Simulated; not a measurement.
The coordinates of a crystal:

```xyz
8
Lattice="5.8040 0.0000 0.0000 0.0000 5.8040 0.0000 0.0000 0.0000 5.8040" Properties=species:S:1:pos:R:3 pbc="T T T"
Al    0.0000    0.0000    0.0000
As    1.4510    1.4510    1.4510
Al    0.0000    2.9020    2.9020
As    1.4510    4.3530    4.3530
Al    2.9020    0.0000    2.9020
As    4.3530    1.4510    4.3530
Al    2.9020    2.9020    0.0000
As    4.3530    4.3530    1.4510
```

Question: Before looking at a picture, describe the arrangement of atoms.

Answer: Its composition is AlAs. It belongs to space group F-43m (No. 216) and has a face-centred cubic lattice. This arrangement goes by the name zinc blende (sphalerite type). The cell has 8 atoms, namely 4 Al, 4 As. About every Al there are four As in a tetrahedral arrangement at 2.51 Å. Each As atom has four Al in a tetrahedral arrangement at 2.51 Å around it. The bonds build a three-dimensional framework.

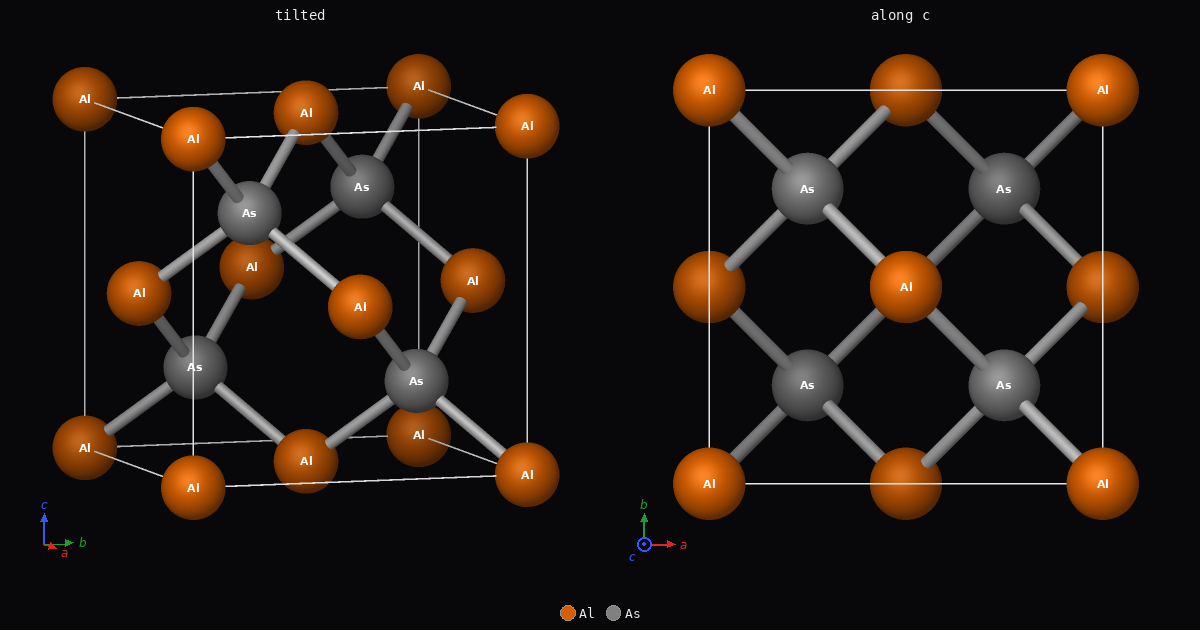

Crystal structure, ball-and-stick style, seen slightly off an axis and along the c axis. The wireframe shows the conventional unit cell. Colours: aluminium orange, arsenic grey.

The structure was taken from a structure based on an entry of the Crystallography Open Database. The cell was then strained or its atoms displaced on purpose. It was run through an electronic-structure code as a DFT input.

Run time: a run of the PBE single point behind this (2 atoms in its input) took 1.8 s (wall time) on 2 threads of Arm Neoverse V2, with a peak memory of 0.33 GiB. The command was `dft run input.yaml --threads 2 --pin off --max-ram 2662MiB --backend cpu --events-out ev --progress --plain --runs-dir out`. The host was shared, and the program was a development build.
